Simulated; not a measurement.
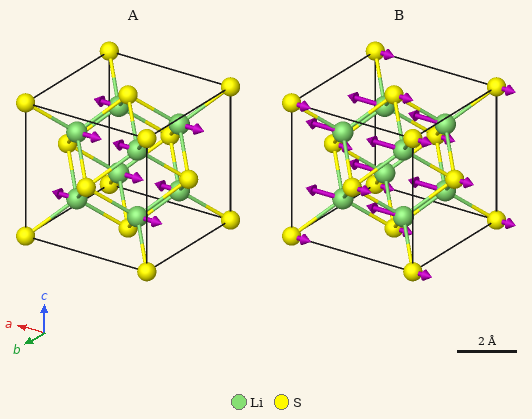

Modes of a crystal of Li$_{2}$S relaxed at 25 GPa, space group Fm-3m (No. 225), at the zone centre (one member of each degenerate set). The purple arrows give the relative displacements of the atoms. Style: ball-and-stick. Shown: the conventional cell (4 times the calculation's cell), from a free direction. Lengths and directions refer to the drawn axes.

Method: DFT LDA, scalar-relativistic, plane waves, PAW.

Frequencies are those without the non-analytic (LO–TO) term.

Question: Give the symmetry species and the selection rules of each.

Answer: A is T₂g, Raman-active by symmetry (578 cm⁻¹). B is T₁u, infrared-active by symmetry (562 cm⁻¹). The crystal has a centre of inversion, so no mode is both.

Run time: the LDA phonon run behind this needed 37 s of wall time on one thread (processor not recorded). The program was a development build.
